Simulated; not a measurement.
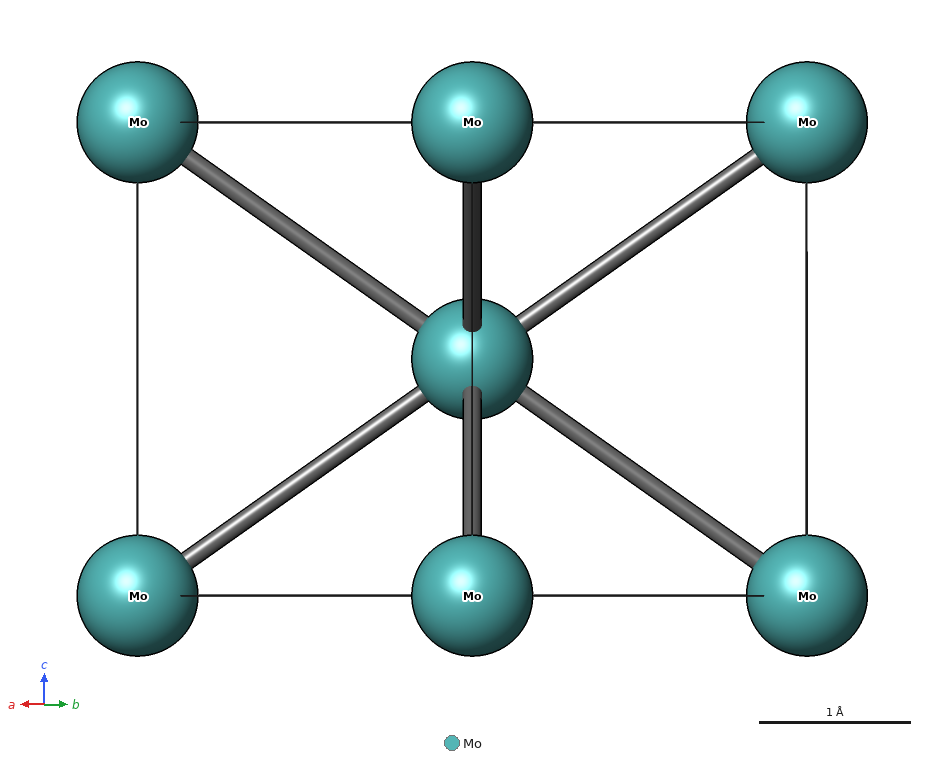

Ball-and-stick representation of a periodic structure, projected along [110]. The wireframe shows the conventional unit cell.

Cell dimensions are a = 3.15 Å, b = 3.15 Å, c = 3.15 Å, α = 90.00°, β = 90.00°, γ = 90.00°.

The composition is Mo.

### Give the crystal system and centring.

Body-centred cubic.

### What does the coordination shell of Mo look like?

Each Mo has eight Mo in a cubic arrangement at about 2.7 Å. Some metal-metal contacts may not be counted.

### What kind of network do the bonds form?

The bonds build a three-dimensional framework.

The structure was taken from a structure based on an entry of the Crystallography Open Database. Earlier steps of the study may have refined or changed the cell and positions. It was the input of a calculation with the program.

At this level of theory the cell isn't at rest (compressed, at 4 GPa), so its distances can differ from those at equilibrium, the more so the softer the solid.

Cost: a run of the PBE single point behind this needed 1.1 s on one thread of Arm Neoverse V1. Launch command: `dft run input.yaml --threads 1 --pin off --max-ram 2560MiB --backend cpu --events-out ev --progress --plain --runs-dir out`. The host was shared, so the time is rough. The program was a development build.
